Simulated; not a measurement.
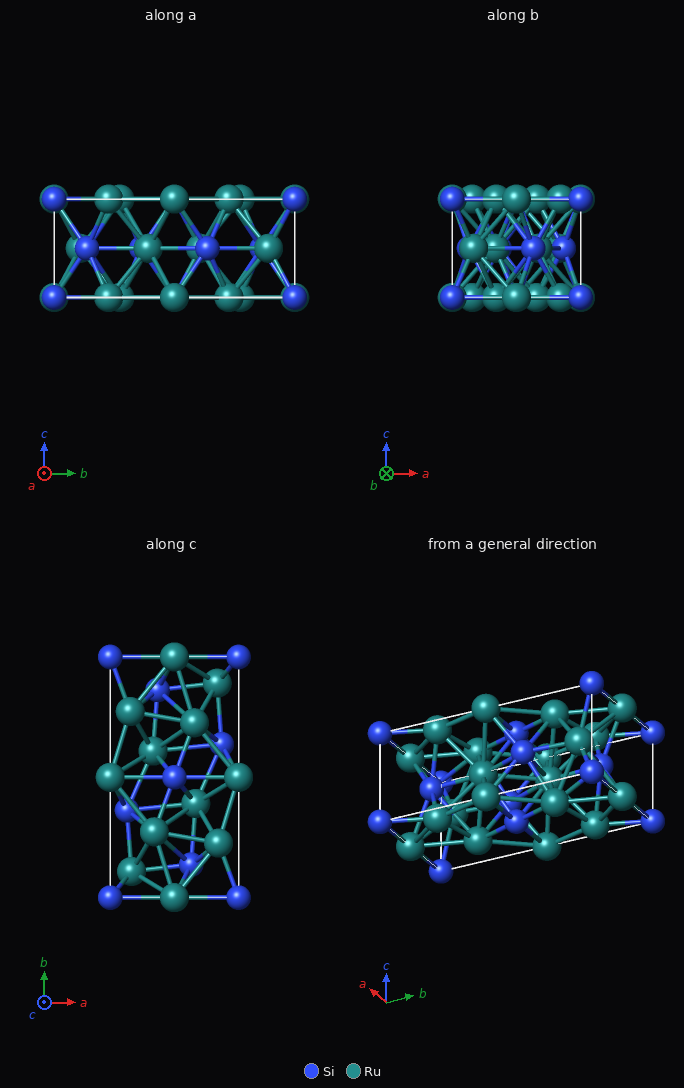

Ball-and-stick representation of a periodic structure, projected along the a axis, along the b axis, along the c axis and from a general direction. One conventional unit cell is framed, with atoms on its boundary repeated.

Bond cut-offs: Ru–Ru up to 2.88 Å, Ru–Si up to 3.10 Å (cut-off distances).

**Read off the composition.**

Si₃Ru₅. The cell holds 6 Si, 10 Ru, counting shared atoms by their share.

**What kind of lattice is this?**

Primitive orthorhombic.

**What is the Hermann-Mauguin symbol of the space group?**

Pbam (No. 55), with Si on 2a, Si on 4h, Ru on 2c, Ru on 4g and Ru on 4h.

Starting structure: a structure listed in the Materials Project. The geometry comes from a coarse first relaxation with DFT PBE, scalar-relativistic, plane waves, PAW.

Time and hardware: the PBE cell relaxation behind this (16 atoms in its input) took 34 s of wall time on 4 threads of Arm Neoverse V1, with a peak memory of 0.96 GiB. The host was shared, so the time is rough. The program was a development build.
